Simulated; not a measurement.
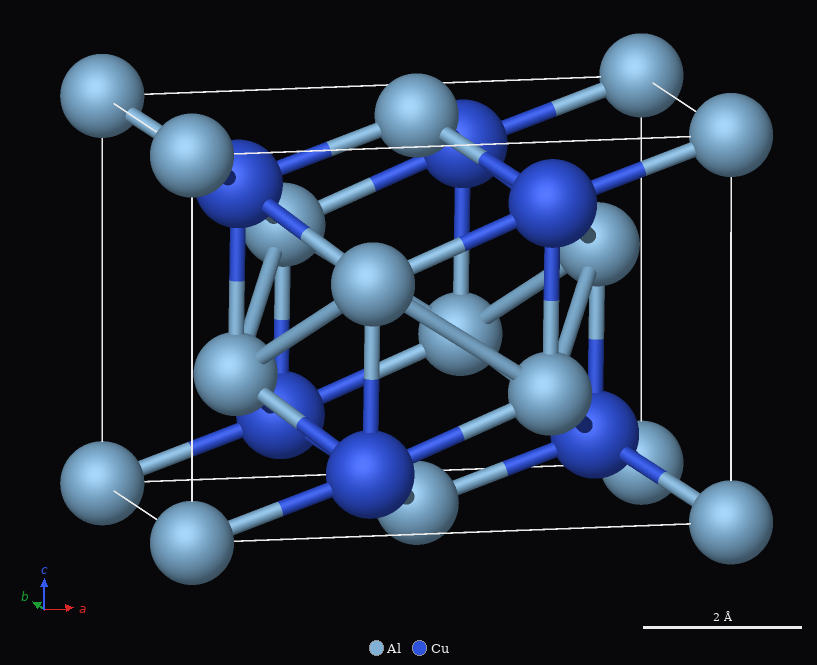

Ball-and-stick drawing of the structure, looking slightly off an axis. The conventional unit cell is outlined; an atom on or near a face, edge or corner is repeated at each equivalent position.

Cell dimensions are a = 7.137 Å, b = 4.053 Å, c = 5.017 Å, α = 90.00°, β = 91.06°, γ = 90.00°.

Pairs joined by sticks: Al–Al up to 2.82 Å, Al–Cu up to 2.75 Å, Cu–Cu up to 2.82 Å (cut-off distances).

### What composition does the cell have?

Al$_{3}$Cu$_{2}$. The cell holds 6 Al, 4 Cu, counting shared atoms by their share.

### Lattice type?

Base-centred monoclinic.

### Identify the space group.

C2/m (No. 12), with Al on 2a, Al on 4i and Cu on 4i.

The structure comes from a structure listed in the Materials Project. The geometry is the end of a relaxation with the program, DFT PBEsol, scalar-relativistic, plane waves, PAW.

Run time: the PBEsol cell relaxation behind this (5 atoms in its input) took 4.6 min (wall time) on one thread of AMD EPYC (Zen 3), with a peak memory of 0.43 GiB. The host was shared with other jobs. The program was a development build.
